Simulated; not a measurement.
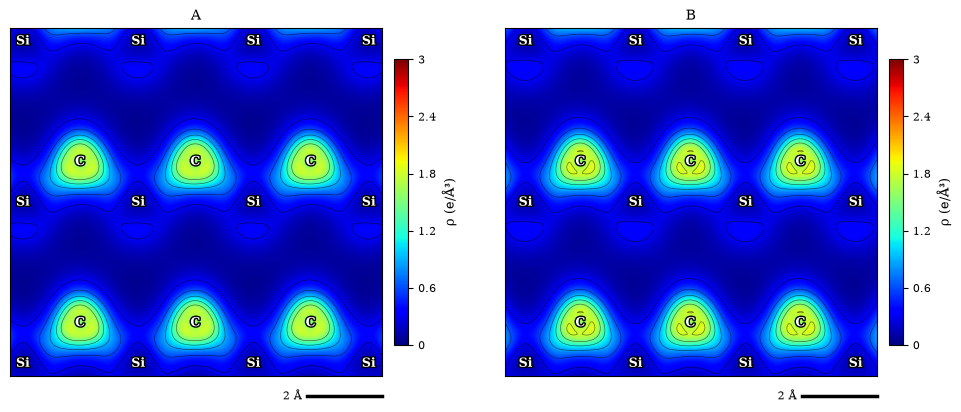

SiC. The valence charge density (pseudo) of two cells that differ in size and shape, on the (100) plane of each (indices in the axes of the calculation cell), at one length scale and on one colour scale: A has 10.4 Å³ an atom and B 9.4.

Method: DFT LDA, scalar-relativistic, plane waves, PAW.

The larger cell:

```
CELL_PARAMETERS angstrom
0.00000 -2.16441 -2.21484
0.00000 2.16441 -2.21484
4.32882 0.00000 0.00000
ATOMIC_POSITIONS crystal
Si 0.51386 0.51386 0.50000
Si 0.98614 0.98614 0.00000
C 0.00938 0.49062 0.25000
C 0.49062 0.00938 0.75000
```

The smaller cell: a = 2.956 Å, b = 2.956 Å, c = 4.329 Å, α = 90.00°, β = 90.00°, γ = 94.15°.

What changes from the larger cell to the smaller?

Answer. From the larger cell to the smaller, Si–C goes from 1.90 to 1.84 Å, and the density at its midpoint from 0.86 to 0.94 e/Å³; the pressure goes from −5 to 18 GPa; the Kohn–Sham gap goes from 1.2 eV to 0.47 eV.

PAW datasets: the set soft_1.

Cost: of two timed runs behind this (LDA single point; inputs of 4 atoms), the shorter took 3.3 s of wall time and the longer 3.5 s, on one thread of AMD EPYC 9R45 (Zen 5). The hosts were shared, so the times are rough. The program was a development build.
